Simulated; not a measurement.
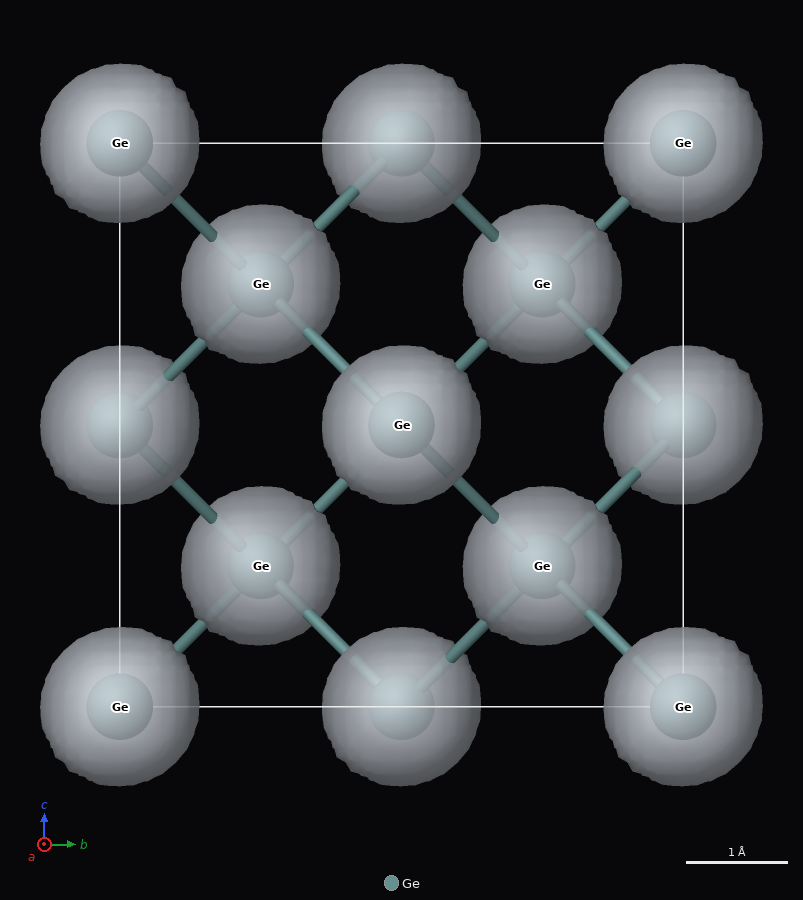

Figure. Ge. Isosurface of the valence electron density at 0.8 e/Å³ (grey), seen along the a axis. Sticks mark near contacts.

Space group Fd-3m; computed pressure about 5 GPa in this cell.

Computed with an electronic-structure code, Kohn-Sham DFT of a periodic cell, PBE0, built-in PAW.

> How is the density connected at this value?

At this value the density breaks into separate islands; it holds about 70 % of the electrons treated as valence (semicore included). It bridges none of the near contacts. It is pinched off along the shortest Ge–Ge (2.42 Å) contacts. On the grid the lowest density along these lines, outside the cores, is 0.56 e/Å³ (Ge–Ge, 2.42 Å).

> Does the calculation make it a metal, or give it a gap?

It is gapped, with a Kohn–Sham gap of 1.7 eV at the computed k-points, an upper bound to the gap of this method.

The PBE0 single point behind this (2 atoms in its input) took 12 s on 2 threads of Intel Xeon Platinum 8488C (Sapphire Rapids). The host was shared with other jobs. The program was a development build.
